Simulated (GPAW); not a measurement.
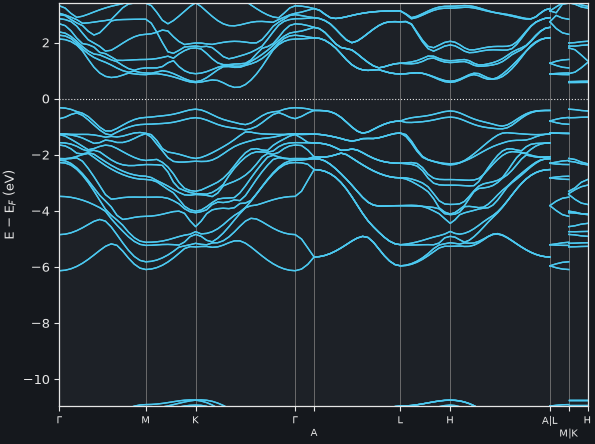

Band structure of MoTe₂, space group P6_3/mmc, 6 atoms in the cell (a = 3.518 Å, c = 13.974 Å (hexagonal axes)). Computed with GPAW 26.7.0: BLYP, PAW data sets generated in the run's folder for this functional, spin-orbit coupling, no magnetisation, 5×5×2 k mesh, 600 eV cutoff, Fermi-Dirac smearing of 0.05 eV. Energies are counted from the Fermi level.

The bands leave a gap. The gap along this path is 0.73 eV and indirect, from the valence-band top at Γ to the conduction-band bottom between K and Γ; the smallest direct gap is 0.95 eV, at K. At K the top valence band lies only 0.05 eV lower. The top valence band spans 0.9 eV and the lowest conduction band 1.8 eV. The direct gaps are 2.59 eV at A, 1.68 eV at L and 0.95 eV at K.

The k mesh is coarse. Spin-orbit coupling was added after a scalar SCF, so levels and gaps hold it while energy, forces, pressure and moments don't. This program's spin-orbit splittings come out too wide for heavy elements. LDA, GGA and most meta-GGA functionals understate gaps. The cell is at 8 GPa in this functional.

The BLYP band structure behind this (6 atoms in its input) needed 7 min of wall time on one thread of Arm Neoverse V1. The host was shared, so the time is rough.
